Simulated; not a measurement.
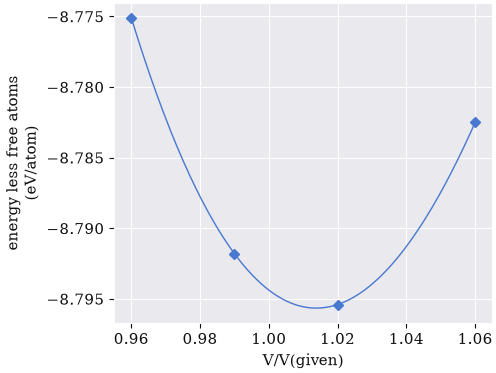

The figure shows the energy less free atoms against V/V(given) for BN, space group P6_3/mmc (No. 194).

Structure:
```xyz
4
Lattice="2.5040 0.0000 0.0000 -1.2520 2.1685 0.0000 0.0000 0.0000 6.6612" Properties=species:S:1:pos:R:3 pbc="T T T"
B     0.0000    1.4457    1.6653
B     1.2520    0.7228    4.9959
N     0.0000    1.4457    4.9959
N     1.2520    0.7228    1.6653
```

How it was computed, with an electronic-structure code: periodic Kohn-Sham DFT of a crystal at fixed atoms, scaled to the stated factor times the given cell; pressure positive in compression, energy less spherical unpolarised free atoms. Level: PBE.

```tsv
setting	value
method	all-electron LAPW
relativity	scalar
k mesh	11×11×4
occupations	Fermi–Dirac
smearing width	0.02 eV
basis error target	1 (meV/atom)
nucleus	Gaussian
```

V(given) is 9.04 Å³/atom.

From this curve and the settings, what does the calculation give for the pressure at the same points?

The pressure falls from 14.2 GPa at V/V(given) 0.96 to −9.7 GPa at 1.06, and changes sign near 1.01.

```csv
V/V(given),pressure (GPa)
0.96,14.2
0.99,5.8
1.02,-1.4
1.06,-9.7
```

Note: the atomic fractions, and in a volume scan the shape, are frozen while scaling, which makes layered, chain and framework solids too stiff.

Time and hardware: 4 timed runs behind this (inputs of 4 atoms) needed 23 to 24 s of wall time each, on one thread of Arm Neoverse V1. Launch command: `dft run input.yaml --threads 1 --pin off --max-ram 4096MiB --backend cpu --events-out ev --progress --plain --runs-dir out`. The hosts were shared, and the program was a development build.
